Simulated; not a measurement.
```yaml
crystal:
  lattice:
    - [0.00000, -6.61617, 0.00000]
    - [6.61617, 0.00000, 0.00000]
    - [-3.30809, 3.30809, 8.96541]
  atoms:
    - { symbol: Zr, position: [0.33333, 0.33333, 0.66667] }
    - { symbol: Zr, position: [0.00000, 0.00000, 0.00000] }
    - { symbol: Zr, position: [0.66667, 0.66667, 0.33333] }
    - { symbol: Zr, position: [0.58333, 0.08333, 0.16667] }
    - { symbol: Zr, position: [0.25000, 0.75000, 0.50000] }
    - { symbol: Zr, position: [0.91667, 0.41667, 0.83333] }
    - { symbol: Si, position: [0.16667, 0.16667, 0.33333] }
    - { symbol: Si, position: [0.83333, 0.83333, 0.66667] }
    - { symbol: Si, position: [0.50000, 0.50000, 0.00000] }
    - { symbol: Si, position: [0.08333, 0.58333, 0.16667] }
    - { symbol: Si, position: [0.75000, 0.25000, 0.50000] }
    - { symbol: Si, position: [0.41667, 0.91667, 0.83333] }
    - { symbol: O, position: [0.62403, 0.43966, 0.87932] }
    - { symbol: O, position: [0.29070, 0.10633, 0.21265] }
    - { symbol: O, position: [0.95736, 0.77299, 0.54599] }
    - { symbol: O, position: [0.02299, 0.70736, 0.04599] }
    - { symbol: O, position: [0.68966, 0.37403, 0.37932] }
    - { symbol: O, position: [0.35633, 0.04070, 0.71265] }
    - { symbol: O, position: [0.02299, 0.33862, 0.04599] }
    - { symbol: O, position: [0.68966, 0.00529, 0.37932] }
    - { symbol: O, position: [0.35633, 0.67196, 0.71265] }
    - { symbol: O, position: [0.92196, 0.10633, 0.21265] }
    - { symbol: O, position: [0.58862, 0.77299, 0.54599] }
    - { symbol: O, position: [0.25529, 0.43966, 0.87932] }
    - { symbol: O, position: [0.56034, 0.37597, 0.12068] }
    - { symbol: O, position: [0.22701, 0.04264, 0.45401] }
    - { symbol: O, position: [0.89367, 0.70930, 0.78735] }
    - { symbol: O, position: [0.95930, 0.64367, 0.28735] }
    - { symbol: O, position: [0.62597, 0.31034, 0.62068] }
    - { symbol: O, position: [0.29264, 0.97701, 0.95401] }
    - { symbol: O, position: [0.32804, 0.64367, 0.28735] }
    - { symbol: O, position: [0.99471, 0.31034, 0.62068] }
    - { symbol: O, position: [0.66138, 0.97701, 0.95401] }
    - { symbol: O, position: [0.22701, 0.41138, 0.45401] }
    - { symbol: O, position: [0.89367, 0.07804, 0.78735] }
    - { symbol: O, position: [0.56034, 0.74471, 0.12068] }
```

Space group I4₁/amd; a cell that goes back to a database of computed crystals (as listed there, or changed since), not necessarily the ambient phase.

Method: DFT PBEsol, scalar-relativistic, plane waves, PAW.

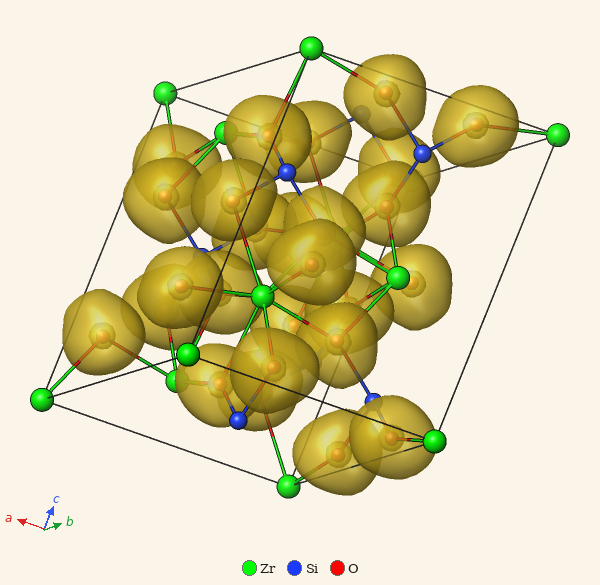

ZrSiO$_{4}$. Isosurface of the electron localisation function at 0.6 (yellow), seen at an oblique angle. Core shells and regions of very low density are left out. Sticks mark near contacts.

In a PAW calculation such maps are meaningful between the atoms, not at the nuclei.

> Where are the electrons localised?

At this value the surface marks out 24 regions on O in which the atom's valence shell and bonds are merged, counted in one cell of 36 atoms. Regions shared between cells count once.

Values along some short contacts:
Si–O (1.63 Å): the ELF peaks at about 0.85 between the atoms; a shared but strongly polarised pair. Zr–O (2.13 Å): the ELF peaks at about 0.85 in the valence shell of O, 0.6 Å from its nucleus, and drops to about 0.20 between the two atoms; no shared electron pair shows on this line.

The PBEsol single point behind this (36 atoms in its input) took 3 s of wall time on 8 threads of Arm Neoverse V2, with a peak memory of 1.4 GiB. The command was `dft run input.yaml --threads 8 --pin off --max-ram 16384MiB --backend cpu --events-out ev --progress --plain --runs-dir out`. The host was shared, so the time is rough. The program was a development build.
